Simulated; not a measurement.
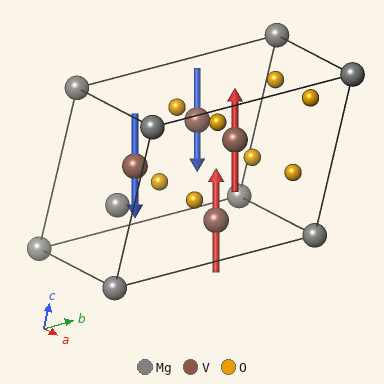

We look at a spheres-only model of the crystal slightly off an axis. The simulation cell is drawn as a box. Arrows are the site magnetic moments above 0.25 μB (those induced on non-metal atoms are left out); longer means larger, and red and blue are up and down (without spin-orbit coupling the axis itself is arbitrary).

This is the lowest state found for MgV$_{2}$O$_{4}$. Theory: DFT, PAW plane waves, PBE+U. Numerical settings: a basis cut at 420 eV, a 5×5×5 k-point grid, Fermi-Dirac smearing of 0.1 eV, U_eff = 1.14 eV on V d, U_eff = 4.16 eV on O p, collinear spins.

### What order do the moments form, and how large are they?

Antiferromagnetic (within this cell). Site moments: 2 V +1.5 μB and 2 V −1.5 μB. The net spin moment of the whole cell is 0.0 μB.

Shown is a structure as deposited in the Crystallography Open Database, scaled to 96.9 % of the listed volume, as it stood before any relaxation. It went into a calculation with the program.

At this level of theory the cell isn't at rest (compressed, at 9 GPa), so its distances can differ from those at equilibrium, the more so the softer the solid, and its magnetic state may change on relaxation.

Time and hardware: the run behind this (14 atoms in its input) took 4.6 min on 2 threads (processor not recorded). The program was a development build.
